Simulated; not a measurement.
ZnSe: geometry relaxation (part 1 of 2)

- system: ZnSe (4 atoms in the cell)
- method: DFT PBE, scalar-relativistic, plane waves, PAW, no spin polarisation

The structure comes from a database or a generator, so it may or may not be a known phase.

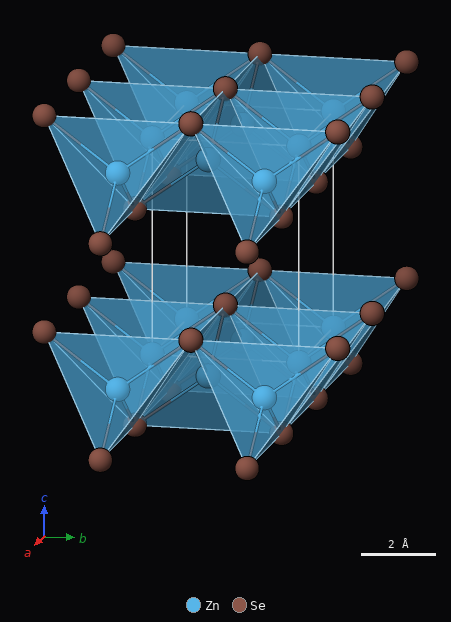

Fig. 1: The starting structure (polyhedral view of the cell of the calculation, repeated 2 × 1 × 1, seen slightly off an axis; polyhedra are completed across the faces of the cell). An atom can appear more than once, as a periodic image.

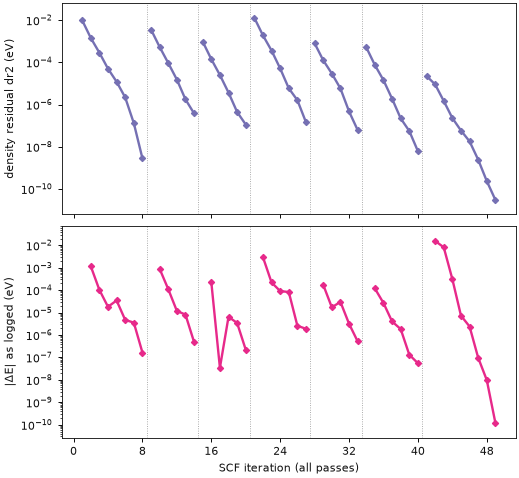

Fig. 2: Convergence of the self-consistent field: density residual dr2 and size of the energy change against the SCF iteration. The dotted lines part the SCF passes of the relaxation: geometry steps, rejected trials and re-solves on a re-selected basis. The 7 passes take 6 to 9 iterations each, 49 in all.

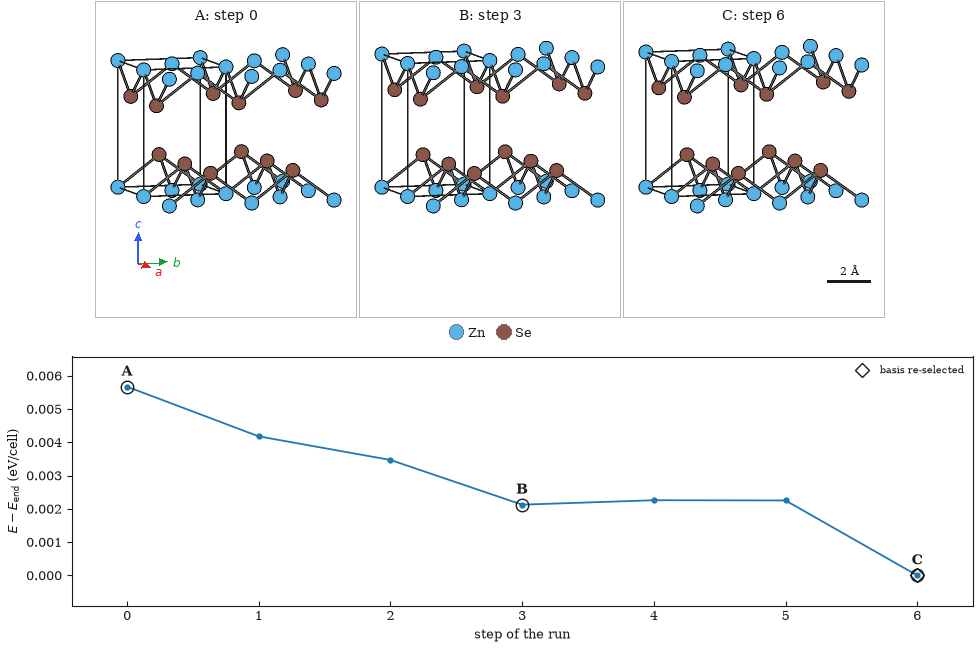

Fig. 3: Frames of the relaxation (ball-and-stick view of the cell of the calculation, repeated 2 × 2 × 1, seen slightly off an axis) above the curves, on which the letters mark them (the first geometry is step 0 here and step 1 in the log).

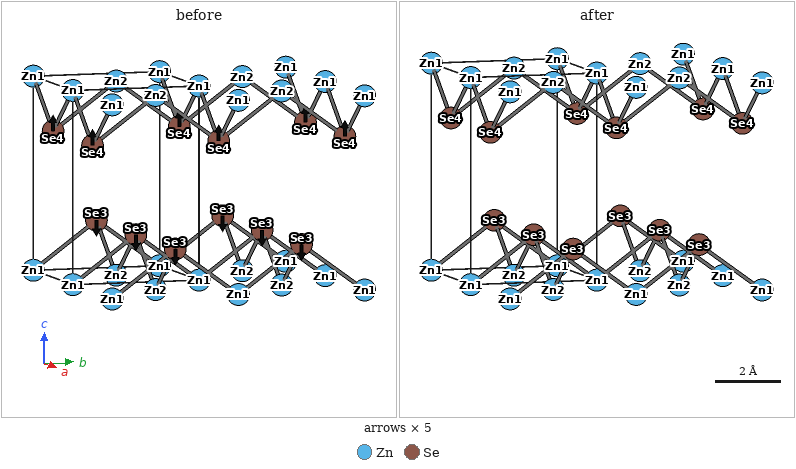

Fig. 4: Before (left) and after (right) the relaxation, at one scale (ball-and-stick view of the cell of the calculation, repeated 2 × 2 × 1, seen slightly off an axis). The black arrows give the displacements (without the part carried along by the change of the cell), magnified 5 times. The largest moves relative to the cell, 0.10 Å, are those of Se3 and Se4. Zn stays in place. Cell: a = b 4.108 → 4.101 Å (−0.2 %), c 6.070 → 6.476 Å (+6.7 %). Volume +6.3 %. Among the contacts that change: Zn1–Se3 2.540 → 2.535 Å. The space group stays P4/nmm (No. 129). After 5 geometry steps the energy has fallen by 3.4 meV per cell of the calculation. Largest force component: 0.087 eV/Å at the start, 0.00067 eV/Å at the end. The pressure goes from −0.18 to 0.00 GPa. A last SCF at the same geometry on a re-selected plane-wave basis shifts the energy by −2.3 meV per cell of the calculation. (Atoms are counted from 1 in the order of the input.)

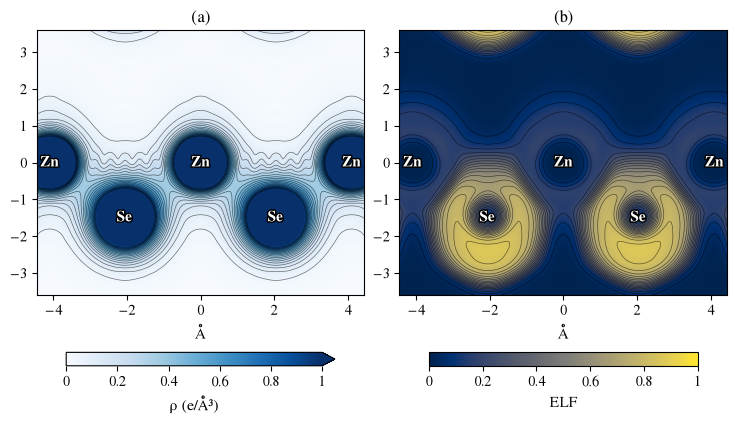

Fig. 5: (a) valence electron density; (b) electron localisation function on the (100) plane of the conventional cell. Zn–Se (2.54 Å): ρ is about 0.4 e/Å³ halfway; the ELF is about 0.55 at the midpoint. The density dies away to nearly zero in the voids. The plotted fields are those of the smooth pseudo-waves, so they aren't physical inside the PAW spheres.

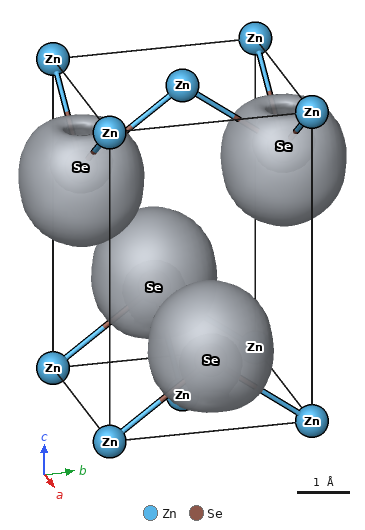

Fig. 6: Isosurface of the ELF at 0.7 (grey), seen at an oblique angle. Core shells and regions of very low density are left out. Sticks mark near contacts. The outline is the cell set on symmetry axes. Values along some short contacts: Zn–Se (2.54 Å): the ELF is about 0.55 at the midpoint.

The input and output of the run follow.

Input file
```yaml
crystal:
  lattice:
    - [4.10770178, 0.0, 0.0]
    - [0.0, 4.10770178, 0.0]
    - [0.0, 0.0, 6.07035017]
  atoms:
    - { symbol: Zn, position: [0.0, 0.0, 0.0] }
    - { symbol: Zn, position: [0.5, 0.5, 0.0] }
    - { symbol: Se, position: [0.0, 0.5, 0.24628] }
    - { symbol: Se, position: [0.5, 0.0, 0.75372] }
basis:
  ecutwfc: 420
kpoints:
  mp_grid: { grid: [8, 8, 6] }
hamiltonian:
  xc: pbe
scf:
  occupations: { method: gaussian, width: 0.02 }
output:
  forces: true
  stress: true
  eigenvalues: true
  write_density: true
  write_potential: true
  elf: true
  volumetric_format: npy
relax:
  adjacent_minimum: "off"
  f_tol: 0.01
  max_steps: 80
  cell: { stress_tol: 0.05 }
```

Launch command:
```bash
dft run input.yaml --threads 1 --pin off --max-ram 2560MiB --backend cpu --events-out ev --progress --plain --runs-dir out
```

What the program printed
```
Engine: dft, aarch64-unknown-linux-gnu
Pseudopotentials: kind: paw
Pseudopotential: Zn, paw, valence charge 12, recommended cutoff 420 eV (normal), Zn.paw
Pseudopotential: Se, paw, valence charge 16, recommended cutoff 420 eV (normal), Se.paw
Functional definition: PBE
  parameter kappa = 0.804
  parameter beta = 0.06672455060314922
  exchange = pbe_x(kappa = kappa, mu = beta*pi^2/3)
  correlation = pbe_c(beta = beta)
Crystal: 4 atoms, lattice volume = 102.426 Å³
Basis set: ecut = 420 eV, 1989 PW (Γ), exchange–correlation on 60×60×90 points (8 copies of the dense FFT grid, shifted against one another)
Bands: 34, of which v1, the nominal top of the filled ones, is band 28 counted from 1 (27 counted from 0)
Symmetry: 16 space group operations
Space group: P4/nmm (ITA 129), of the structure as read, at distance tolerance 4.7e-5 Å
k-points: 60 of 384
Non-local potential: Zn, projectors of the file, l = 0: 2, l = 1: 2, l = 2: 3, l = 3: 1
Non-local potential: Se, projectors of the file, l = 0: 2, l = 1: 2, l = 2: 3, l = 3: 1
PAW form: soft (Blöchl's): semilocal exchange-correlation on the pseudo side does not see the compensation charge
PAW one-centre angular grid: Zn, 590 points (default); XC on 64 Gauss nodes
PAW one-centre angular grid: Se, 590 points (default); XC on 64 Gauss nodes
Initial density: superposition of atomic densities (neutral atoms: chi_scale 0, normalization atom), corrected by the library's trained network
Initial wavefunctions: pseudopotential atomic-orbital guess
Functional: x = pbe(κ = 0.804, μ = 0.2195149727645171), c = pbe(β = 0.06672455060314922)
SCF iter   1: F=—  HF=-17578.437451 eV  |F-HF|=—  |Δ(HF+E_count)|=         —  Δρ=1.81e-3  dr2=9.94e-3  ethr=1.77e-3  ⟨swp⟩=6.5  Hψ=9036  notcnv=0
preconditioner: auto → Resta (q_TF=auto, 2.467 Å⁻¹)  ε∞=5.2  [insulator: Δε(μ)=1.966 eV  Ē_g=10.799 eV  σ=0.020 eV  W_gap=1.00  n_scr=28 (ndim 8)  ℏωp=22.0 eV  f_vac=0.223  D(μ)=0.00/eV (n_scr^D=0)  ε∞_Penn≈5.2]
SCF iter   2: F=—  HF=-17578.436279 eV  |F-HF|=—  |Δ(HF+E_count)|=   1.17e-3  Δρ=8.62e-4  dr2=1.44e-3  ethr=1.77e-5  ⟨swp⟩=2.0  Hψ=2989  notcnv=0  defer=103
SCF iter   3: F=—  HF=-17578.436176 eV  |F-HF|=—  |Δ(HF+E_count)|=   1.03e-4  Δρ=3.22e-4  dr2=2.87e-4  ethr=2.56e-6  ⟨swp⟩=2.8  Hψ=3764  notcnv=0  defer=103
SCF iter   4: F=—  HF=-17578.436158 eV  |F-HF|=—  |Δ(HF+E_count)|=   1.82e-5  Δρ=1.76e-4  dr2=5.01e-5  ethr=5.12e-7  ⟨swp⟩=2.0  Hψ=2897  notcnv=0  defer=103
SCF iter   5: F=—  HF=-17578.436192 eV  |F-HF|=—  |Δ(HF+E_count)|=   3.47e-5  Δρ=1.08e-4  dr2=1.21e-5  ethr=8.94e-8  ⟨swp⟩=2.0  Hψ=2897  notcnv=0  defer=103
SCF iter   6: F=—  HF=-17578.436197 eV  |F-HF|=—  |Δ(HF+E_count)|=   4.71e-6  Δρ=4.71e-5  dr2=2.17e-6  ethr=2.16e-8  ⟨swp⟩=2.0  Hψ=2906  notcnv=0  defer=103
SCF iter   7: F=—  HF=-17578.436201 eV  |F-HF|=—  |Δ(HF+E_count)|=   3.58e-6  Δρ=8.48e-6  dr2=1.31e-7  ethr=3.88e-9  ⟨swp⟩=2.0  Hψ=3017  notcnv=0  defer=103
SCF iter   8: F=-17578.436201 eV  HF=-17578.436201 eV  |F-HF|=5.53e-9  |Δ(HF+E_count)|=   1.66e-7  Δρ=1.57e-6  dr2=2.81e-9  ethr=1.79e-10  ⟨swp⟩=12.2  Hψ=14453  notcnv=0
SCF 1 converged in 8 iterations: F = -17578.436201 eV  dr2 = 2.81e-9
  greatest PAW one-centre occupation: 1.000 electrons in one spin orbital (limit 2), on the Se atom at site 3 (counted from 0), in its partial waves of l = 2
relax step   1: F+E_penalty+E_count = -17578.43620073 eV  Δ(F+E_penalty+E_count) = +0.000e0 eV  max|allowed force component| = 8.737e-2 eV/Å  Δτ_max = 0.0000 Å  P = -0.179 GPa  Ω = 102.426 Å³  (8 SCF iters, dr2 threshold 1.00e-7 eV, accepted)
Crystal: 4 atoms, lattice volume = 103.393 Å³
Basis set: ecut = 420 eV, 2021 PW (Γ), exchange–correlation on 60×60×90 points (8 copies of the dense FFT grid, shifted against one another)
Initial density: handed on by an earlier stage of this run
Initial wavefunctions: those handed on with the density
iter 1 solved again at ethr=6.73e-6 eV; its pass at ethr=3.10e-3 eV (dr2=3.77e-3 eV) is discarded
SCF iter   1: F=—  HF=-17578.438701 eV  |F-HF|=—  |Δ(HF+E_count)|=         —  Δρ=1.71e-3  dr2=3.59e-3  ethr=6.73e-6  ⟨swp⟩=2.3  Hψ=9623  notcnv=0
preconditioner: auto → Resta (q_TF=auto, 2.463 Å⁻¹)  ε∞=5.1  [insulator: Δε(μ)=1.954 eV  Ē_g=10.816 eV  σ=0.020 eV  W_gap=1.00  n_scr=28 (ndim 8)  ℏωp=21.9 eV  f_vac=0.231  D(μ)=0.00/eV (n_scr^D=0)  ε∞_Penn≈5.1]
SCF iter   2: F=—  HF=-17578.437808 eV  |F-HF|=—  |Δ(HF+E_count)|=   8.92e-4  Δρ=7.46e-4  dr2=5.36e-4  ethr=6.40e-6  ⟨swp⟩=2.0  Hψ=2698  notcnv=0
SCF iter   3: F=—  HF=-17578.437697 eV  |F-HF|=—  |Δ(HF+E_count)|=   1.11e-4  Δρ=3.55e-4  dr2=9.28e-5  ethr=9.57e-7  ⟨swp⟩=2.0  Hψ=3569  notcnv=0
SCF iter   4: F=—  HF=-17578.437685 eV  |F-HF|=—  |Δ(HF+E_count)|=   1.19e-5  Δρ=1.21e-4  dr2=1.53e-5  ethr=1.66e-7  ⟨swp⟩=2.0  Hψ=2998  notcnv=0
SCF iter   5: F=—  HF=-17578.437693 eV  |F-HF|=—  |Δ(HF+E_count)|=   8.12e-6  Δρ=3.05e-5  dr2=1.76e-6  ethr=2.74e-8  ⟨swp⟩=2.0  Hψ=3120  notcnv=0
SCF iter   6: F=-17578.437694 eV  HF=-17578.437694 eV  |F-HF|=2.96e-7  |Δ(HF+E_count)|=   4.86e-7  Δρ=1.33e-5  dr2=3.79e-7  ethr=7.14e-10  ⟨swp⟩=9.9  Hψ=18597  notcnv=0
SCF 2 converged in 6 iterations: F = -17578.437694 eV  dr2 = 3.79e-7
relax step   2: F+E_penalty+E_count = -17578.43769387 eV  Δ(F+E_penalty+E_count) = -1.493e-3 eV  max|allowed force component| = 1.696e-2 eV/Å  Δτ_max = 0.0237 Å  P = +0.080 GPa  Ω = 103.393 Å³  energy of the carried Pulay correction = -3.089e-4 eV  (6 SCF iters, dr2 threshold 4.00e-7 eV, accepted)
Crystal: 4 atoms, lattice volume = 104.178 Å³
Basis set: ecut = 420 eV, 2053 PW (Γ), exchange–correlation on 60×60×90 points (8 copies of the dense FFT grid, shifted against one another)
iter 1 solved again at ethr=1.65e-6 eV; its pass at ethr=3.10e-3 eV (dr2=9.26e-4 eV) is discarded
SCF iter   1: F=—  HF=-17578.438637 eV  |F-HF|=—  |Δ(HF+E_count)|=         —  Δρ=9.82e-4  dr2=9.64e-4  ethr=1.65e-6  ⟨swp⟩=2.4  Hψ=9835  notcnv=0
preconditioner: auto → Resta (q_TF=auto, 2.460 Å⁻¹)  ε∞=5.1  [insulator: Δε(μ)=1.962 eV  Ē_g=10.823 eV  σ=0.020 eV  W_gap=1.00  n_scr=28 (ndim 8)  ℏωp=21.8 eV  f_vac=0.237  D(μ)=0.00/eV (n_scr^D=0)  ε∞_Penn≈5.1]
SCF iter   2: F=—  HF=-17578.438405 eV  |F-HF|=—  |Δ(HF+E_count)|=   2.31e-4  Δρ=4.38e-4  dr2=1.42e-4  ethr=1.65e-6  ⟨swp⟩=2.8  Hψ=3530  notcnv=0
SCF iter   3: F=—  HF=-17578.438405 eV  |F-HF|=—  |Δ(HF+E_count)|=   3.47e-8  Δρ=1.94e-4  dr2=2.51e-5  ethr=2.53e-7  ⟨swp⟩=2.0  Hψ=3512  notcnv=0
SCF iter   4: F=—  HF=-17578.438399 eV  |F-HF|=—  |Δ(HF+E_count)|=   6.50e-6  Δρ=6.75e-5  dr2=3.70e-6  ethr=4.49e-8  ⟨swp⟩=2.0  Hψ=2998  notcnv=0
SCF iter   5: F=—  HF=-17578.438402 eV  |F-HF|=—  |Δ(HF+E_count)|=   3.44e-6  Δρ=1.41e-5  dr2=4.44e-7  ethr=6.61e-9  ⟨swp⟩=2.0  Hψ=3120  notcnv=0
SCF iter   6: F=-17578.438403 eV  HF=-17578.438403 eV  |F-HF|=9.17e-8  |Δ(HF+E_count)|=   2.22e-7  Δρ=6.29e-6  dr2=1.13e-7  ethr=3.30e-10  ⟨swp⟩=9.4  Hψ=16451  notcnv=0
SCF 3 converged in 6 iterations: F = -17578.438403 eV  dr2 = 1.13e-7
  Residual-converged pass: ⟨swp⟩=1.0  Hψ=2280  notcnv=0  max |occ|·‖R‖ = 7.0e-9 eV (tolerance 1.0e-8 eV)  dr2=1.13e-7  dr2_onsite=1.59e-8  max |Δocc| = 0.0e0
relax step   3: F+E_penalty+E_count = -17578.43840273 eV  Δ(F+E_penalty+E_count) = -7.089e-4 eV  max|allowed force component| = 2.994e-2 eV/Å  Δτ_max = 0.0127 Å  P = +0.117 GPa  Ω = 104.178 Å³  energy of the carried Pulay correction = -5.576e-4 eV  (6 SCF iters, dr2 threshold 1.85e-7 eV, accepted)
Crystal: 4 atoms, lattice volume = 107.296 Å³
Basis set: ecut = 420 eV, 2133 PW (Γ), exchange–correlation on 60×60×90 points (8 copies of the dense FFT grid, shifted against one another)
iter 1 solved again at ethr=2.39e-5 eV; its pass at ethr=3.10e-3 eV (dr2=1.34e-2 eV) is discarded
SCF iter   1: F=—  HF=-17578.442929 eV  |F-HF|=—  |Δ(HF+E_count)|=         —  Δρ=3.55e-3  dr2=1.29e-2  ethr=2.39e-5  ⟨swp⟩=2.0  Hψ=11837  notcnv=0
preconditioner: auto → Resta (q_TF=auto, 2.448 Å⁻¹)  ε∞=5.0  [insulator: Δε(μ)=2.048 eV  Ē_g=10.789 eV  σ=0.020 eV  W_gap=1.00  n_scr=28 (ndim 8)  ℏωp=21.5 eV  f_vac=0.262  D(μ)=0.00/eV (n_scr^D=0)  ε∞_Penn≈5.0]
SCF iter   2: F=—  HF=-17578.439971 eV  |F-HF|=—  |Δ(HF+E_count)|=   2.96e-3  Δρ=1.60e-3  dr2=1.90e-3  ethr=2.31e-5  ⟨swp⟩=3.2  Hψ=3488  notcnv=0
SCF iter   3: F=—  HF=-17578.439751 eV  |F-HF|=—  |Δ(HF+E_count)|=   2.20e-4  Δρ=7.31e-4  dr2=3.62e-4  ethr=3.39e-6  ⟨swp⟩=2.0  Hψ=3949  notcnv=0
SCF iter   4: F=—  HF=-17578.439660 eV  |F-HF|=—  |Δ(HF+E_count)|=   9.13e-5  Δρ=2.48e-4  dr2=5.15e-5  ethr=6.47e-7  ⟨swp⟩=2.0  Hψ=3006  notcnv=0
SCF iter   5: F=—  HF=-17578.439742 eV  |F-HF|=—  |Δ(HF+E_count)|=   8.26e-5  Δρ=4.78e-5  dr2=5.90e-6  ethr=9.20e-8  ⟨swp⟩=2.8  Hψ=3720  notcnv=0
SCF iter   6: F=—  HF=-17578.439745 eV  |F-HF|=—  |Δ(HF+E_count)|=   2.58e-6  Δρ=2.33e-5  dr2=1.61e-6  ethr=1.05e-8  ⟨swp⟩=2.0  Hψ=3720  notcnv=0
SCF iter   7: F=-17578.439747 eV  HF=-17578.439747 eV  |F-HF|=1.95e-7  |Δ(HF+E_count)|=   1.90e-6  Δρ=7.87e-6  dr2=1.44e-7  ethr=3.84e-10  ⟨swp⟩=7.2  Hψ=15154  notcnv=0
SCF 4 converged in 7 iterations: F = -17578.439747 eV  dr2 = 1.44e-7
relax step   4: F+E_penalty+E_count = -17578.43974694 eV  Δ(F+E_penalty+E_count) = -1.344e-3 eV  max|allowed force component| = 3.239e-2 eV/Å  Δτ_max = 0.0441 Å  P = +0.142 GPa  Ω = 107.296 Å³  energy of the carried Pulay correction = -1.527e-3 eV  (7 SCF iters, dr2 threshold 2.15e-7 eV, accepted)
```

The PBE cell relaxation behind this (4 atoms in its input) took 1.9 min of wall time on one thread of Arm Neoverse V1, with a peak memory of 0.47 GiB. The host was shared, so the time is rough. The program was a development build.
